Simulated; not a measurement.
Input

```
crystal:
  lattice:
    - [-4.7738611789, -2.7561900367, 4.3382851438]
    - [4.7738611789, -2.7561900367, 4.3382851438]
    - [0.0, 5.5123800734, 4.3382851438]
  atoms:
    - { symbol: Al, position: [0.147757255, 0.147757255, 0.147757255] }
    - { symbol: Al, position: [0.6465146321, 0.6476501886, 0.148205533] }
    - { symbol: Al, position: [0.6476501886, 0.148205533, 0.6465146321] }
    - { symbol: Al, position: [0.148205533, 0.6465146321, 0.6476501886] }
    - { symbol: Al, position: [0.3517974757, 0.3517974757, 0.3517974757] }
    - { symbol: Al, position: [0.8507239265, 0.851601832, 0.3536330719] }
    - { symbol: Al, position: [0.851601832, 0.3536330719, 0.8507239265] }
    - { symbol: Al, position: [0.3536330719, 0.8507239265, 0.851601832] }
    - { symbol: Al, position: [0.6482025243, 0.6482025243, 0.6482025243] }
    - { symbol: Al, position: [0.1492760735, 0.148398168, 0.6463669281] }
    - { symbol: Al, position: [0.148398168, 0.6463669281, 0.1492760735] }
    - { symbol: Al, position: [0.6463669281, 0.1492760735, 0.148398168] }
    - { symbol: Al, position: [0.852242745, 0.852242745, 0.852242745] }
    - { symbol: Al, position: [0.3534853679, 0.3523498114, 0.851794467] }
    - { symbol: Al, position: [0.3523498114, 0.851794467, 0.3534853679] }
    - { symbol: Al, position: [0.851794467, 0.3534853679, 0.3523498114] }
    - { symbol: O, position: [0.4042100521, 0.5964357405, 0.7496796588] }
    - { symbol: O, position: [0.9018572171, 0.0990203243, 0.7421827402] }
    - { symbol: O, position: [0.9023418307, 0.5987130845, 0.2505826698] }
    - { symbol: O, position: [0.4020929817, 0.0969205533, 0.2505699092] }
    - { symbol: O, position: [0.4035642595, 0.2503203412, 0.5957899479] }
    - { symbol: O, position: [0.9030794467, 0.7494300908, 0.5979070183] }
    - { symbol: O, position: [0.9009796757, 0.2578172598, 0.0981427829] }
    - { symbol: O, position: [0.4012869155, 0.7494173302, 0.0976581693] }
    - { symbol: O, position: [0.5964357405, 0.7496796588, 0.4042100521] }
    - { symbol: O, position: [0.0969205533, 0.2505699092, 0.4020929817] }
    - { symbol: O, position: [0.0990203243, 0.7421827402, 0.9018572171] }
    - { symbol: O, position: [0.5987130845, 0.2505826698, 0.9023418307] }
    - { symbol: O, position: [0.7496796588, 0.4042100521, 0.5964357405] }
    - { symbol: O, position: [0.2505826698, 0.9023418307, 0.5987130845] }
    - { symbol: O, position: [0.2505699092, 0.4020929817, 0.0969205533] }
    - { symbol: O, position: [0.7421827402, 0.9018572171, 0.0990203243] }
    - { symbol: O, position: [0.2503203412, 0.5957899479, 0.4035642595] }
    - { symbol: O, position: [0.7494173302, 0.0976581693, 0.4012869155] }
    - { symbol: O, position: [0.7494300908, 0.5979070183, 0.9030794467] }
    - { symbol: O, position: [0.2578172598, 0.0981427829, 0.9009796757] }
    - { symbol: O, position: [0.5957899479, 0.4035642595, 0.2503203412] }
    - { symbol: O, position: [0.0981427829, 0.9009796757, 0.2578172598] }
    - { symbol: O, position: [0.0976581693, 0.4012869155, 0.7494173302] }
    - { symbol: O, position: [0.5979070183, 0.9030794467, 0.7494300908] }
    - { symbol: H, position: [0.0, 0.0, 0.0] }
  host:
    lattice:
      - [2.3869305895, 1.3780950184, 4.3382851438]
      - [-2.3869305895, 1.3780950184, 4.3382851438]
      - [0.0, -2.7561900367, 4.3382851438]
    atoms:
      - { symbol: Al, position: [0.1479209717, 0.1479209717, 0.1479209717] }
      - { symbol: Al, position: [0.3520790283, 0.3520790283, 0.3520790283] }
      - { symbol: Al, position: [0.6479209717, 0.6479209717, 0.6479209717] }
      - { symbol: Al, position: [0.8520790283, 0.8520790283, 0.8520790283] }
      - { symbol: O, position: [0.9441401456, 0.5558598544, 0.25] }
      - { symbol: O, position: [0.4441401456, 0.75, 0.0558598544] }
      - { symbol: O, position: [0.5558598544, 0.25, 0.9441401456] }
      - { symbol: O, position: [0.25, 0.9441401456, 0.5558598544] }
      - { symbol: O, position: [0.75, 0.0558598544, 0.4441401456] }
      - { symbol: O, position: [0.0558598544, 0.4441401456, 0.75] }
total_charge: 1
basis:
  ecutwfc: 420
  xc_grid: 2
kpoints:
  mp_grid: { grid: [2, 2, 2], shift: [0.5, 0.5, 0.5] }
hamiltonian:
  xc: pbesol
scf:
  occupations: { method: gaussian, width: 0.01 }
output:
  forces: true
  stress: false
  eigenvalues: true
  charged_corrections:
    defect_position: [0.0, 0.0, 0.0]
    epsilon: [[9.717, 0.0, 0.0], [0.0, 9.717, 0.0], [0.0, 0.0, 11.8055]]
  write_density: true
  write_potential: true
  elf: true
  volumetric_format: npy
relax:
  adjacent_minimum: "off"
  f_tol: 0.025
  max_steps: 45
```

Run with:

```sh
dft run input.yaml --threads 4 --pin off --max-ram 10240MiB --backend cpu --events-out ev --progress --plain --runs-dir out
```

The fields are those of the run's last geometry, not of the input's.

The calculation used DFT PBEsol, scalar-relativistic, plane waves, PAW.

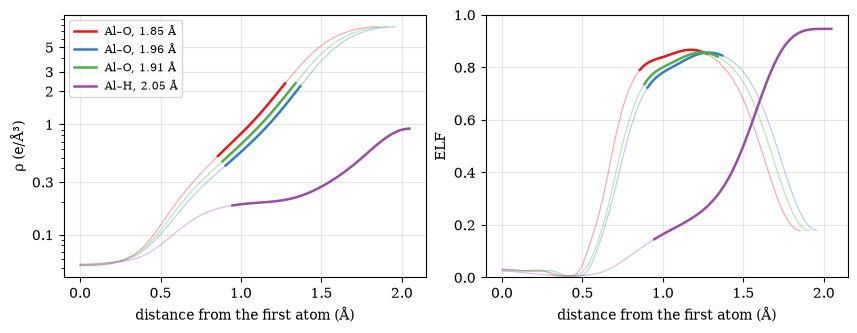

Al16HO24 (cell charge +1, with a compensating background) (cell with a defect). Valence charge density (pseudo) and ELF along straight lines between neighbouring atoms. Thin, pale parts lie inside the atomic spheres.

The density is the valence pseudo-density of a PAW calculation; it isn't the true density close to the nuclei.

> Compare the contacts.

Al–O (1.85 Å): ρ is about 0.65 e/Å³ halfway; the ELF peaks at about 0.85 in the valence shell of O, 0.7 Å from its nucleus, and is about 0.80 at the midpoint.
Al–O (1.96 Å): the density is about 0.53 e/Å³ at the midpoint; the ELF peaks at about 0.85 in the valence shell of O, 0.7 Å from its nucleus, and is about 0.75 at the midpoint.
Al–O (1.91 Å): ρ at the midpoint is about 0.58 e/Å³; the ELF peaks at about 0.85 in the valence shell of O, 0.7 Å from its nucleus, and is about 0.80 at the midpoint.
Al–H (2.05 Å): ρ at the midpoint is about 0.19 e/Å³; the ELF climbs to about 0.95 towards the hydrogen.

Timing: the PBEsol relaxation behind this (41 atoms in its input) took 14 s (wall time) on 4 threads of Intel Xeon Platinum 8259CL (Skylake/Cascade Lake), with a peak memory of 0.88 GiB. The machine was shared with other jobs. The program was a development build.
